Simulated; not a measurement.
This input was run:

```
crystal:
  lattice:
    - [4.3551696776, 0.0, 0.0]
    - [-2.1775848388, 3.7716875786, 0.0]
    - [0.0, 0.0, 4.94945]
  atoms:
    - { symbol: Se, position: [0.217, 0.0, 0.1666666667] }
    - { symbol: Se, position: [0.0, 0.217, 0.8333333333] }
    - { symbol: Se, position: [0.783, 0.783, 0.5] }
kpoints:
  mp_grid: { grid: [8, 8, 6] }
  band_path:
    path:
      - [0.0, 0.0, 0.0]
      - [0.5, 0.0, 0.0]
      - [0.3333333333, 0.3333333333, 0.0]
      - [0.0, 0.0, 0.0]
      - [0.0, 0.0, 0.5]
      - [0.5, 0.0, 0.5]
      - [0.3333333333, 0.3333333333, 0.5]
      - [0.0, 0.0, 0.5]
      - [0.5, 0.0, 0.5]
    npoints: 8
scf:
  occupations: { method: fermi_dirac, width: 0.02 }
hamiltonian:
  xc: pbe
  pseudopotentials: { kind: paw }
output:
  forces: true
  stress: true
  eigenvalues: true
  efg: { contact_densities: true }
  populations: true
  bader: true
  dos: { projected: true, de: 0.2, e_range: [-14, 8] }
```

Predict the main features of the band structure. The path is Γ–M–K–Γ–A–L–H–A–L.

The bands leave a gap. The gap along this path is 0.98 eV and indirect, from the valence-band top at L to the conduction-band bottom at H; the smallest direct gap is 1.16 eV, between L and H. The top valence level at L is a single band, not degenerate (spin aside). The top valence band spans 1.6 eV and the lowest conduction band 2.2 eV. The direct gaps are 4.81 eV at K, 1.55 eV at L and 2.46 eV at Γ.

The atoms aren't at rest in this cell (largest force 1.1 eV/Å), so the relaxed material can differ. The cell is at 6 GPa in this functional.

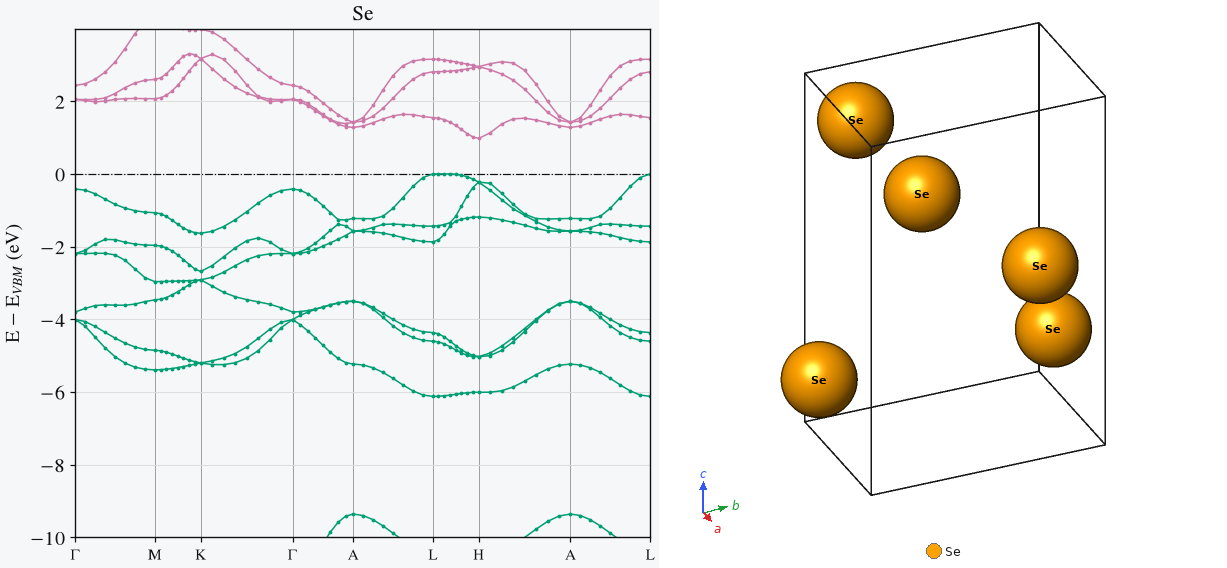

Band structure, beside the structure. Energies are counted from the top of the valence band. The path runs straight from each named point to the next.

The picture comes from a calculation with the program.

The run behind this (3 atoms in its input) needed 52 s of wall time on one thread (processor not recorded). The program was a development build.
